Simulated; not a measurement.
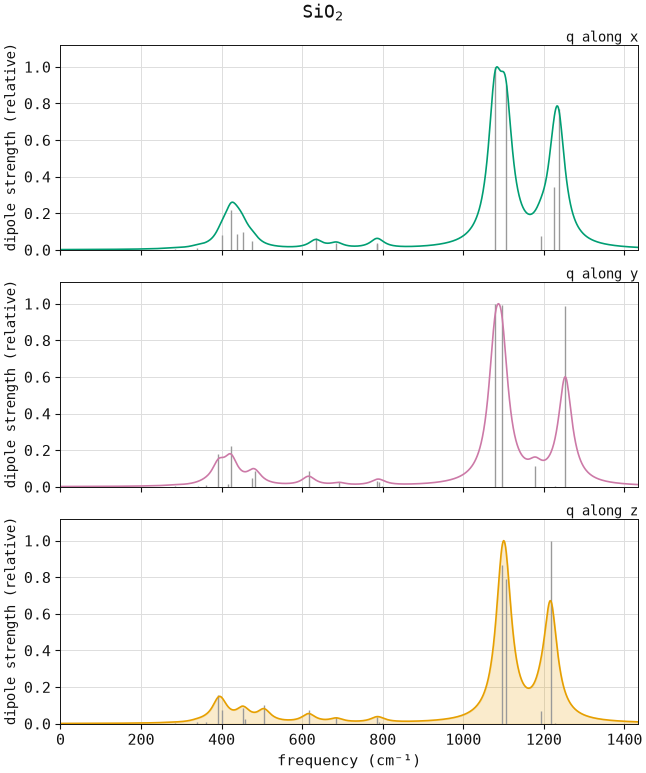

How it was computed, with an electronic-structure code: optical phonons of an insulator on the approach to the zone centre along x, y and z with the field of polar modes, imaginary frequencies are negative; plane waves with PAW datasets. Level: LDA, no spin polarisation.

- wave cutoff: 420 eV
- k mesh: 6×6×6
- occupations: fixed
- pressure: 0 GPa

The given structure:
```yaml
crystal:
  lattice:
    - [-4.89162, 4.26788, 2.54508]
    - [4.89162, -4.26788, 2.54508]
    - [4.89162, 4.26788, -2.54508]
  atoms:
    - { symbol: Si, position: [0.84904, 0.40819, 0.25795] }
    - { symbol: Si, position: [0.15024, 0.59109, 0.74205] }
    - { symbol: Si, position: [0.84904, 0.09109, 0.94085] }
    - { symbol: Si, position: [0.15024, 0.90819, 0.05915] }
    - { symbol: O, position: [0.50361, 0.23245, 0.15636] }
    - { symbol: O, position: [0.07609, 0.34725, 0.84364] }
    - { symbol: O, position: [0.50361, 0.84725, 0.77116] }
    - { symbol: O, position: [0.07609, 0.73245, 0.22884] }
    - { symbol: O, position: [0.87509, 0.22705, 0.14805] }
    - { symbol: O, position: [0.07900, 0.72705, 0.85195] }
    - { symbol: O, position: [0.93855, 0.43855, 0.50000] }
    - { symbol: O, position: [0.93855, 0.93855, 0.00000] }
```

Caption: Polar optical modes, transverse and longitudinal, for each direction of approach to the zone centre for SiO₂, space group Ima2 (No. 46). Lines are broadened by Lorentzians of 41 cm⁻¹ full width; each panel is scaled to its strongest line.

Along x the polar lines lie at 401.2, 423.4, 438.4, 451.9, 476.2, 633.7, 684.9, 785.4, 786.1, 1078.7, 1105.3, 1193.1, 1224.6, 1236.5 cm⁻¹; along y the polar lines lie at 392.3, 423.4, 476.2, 483.4, 616.0, 691.6, 786.1, 791.2, 1078.7, 1095.9, 1178.8, 1253.1 cm⁻¹; along z the polar lines lie at 392.3, 401.2, 451.9, 457.6, 505.4, 616.0, 684.9, 785.4, 1095.9, 1105.3, 1193.1, 1216.6 cm⁻¹ (lines above 2 % of the strongest).

Run time: the LDA phonon run behind this took 5.7 min of wall time on 4 threads of Intel Xeon 6975P-C (Granite Rapids), with a peak memory of 4 GiB. The command was `dft run input.yaml --threads 4 --pin off --max-ram 12288MiB --backend cpu --events-out ev --progress --plain --runs-dir out`. The host was shared with other jobs. The program was a development build.
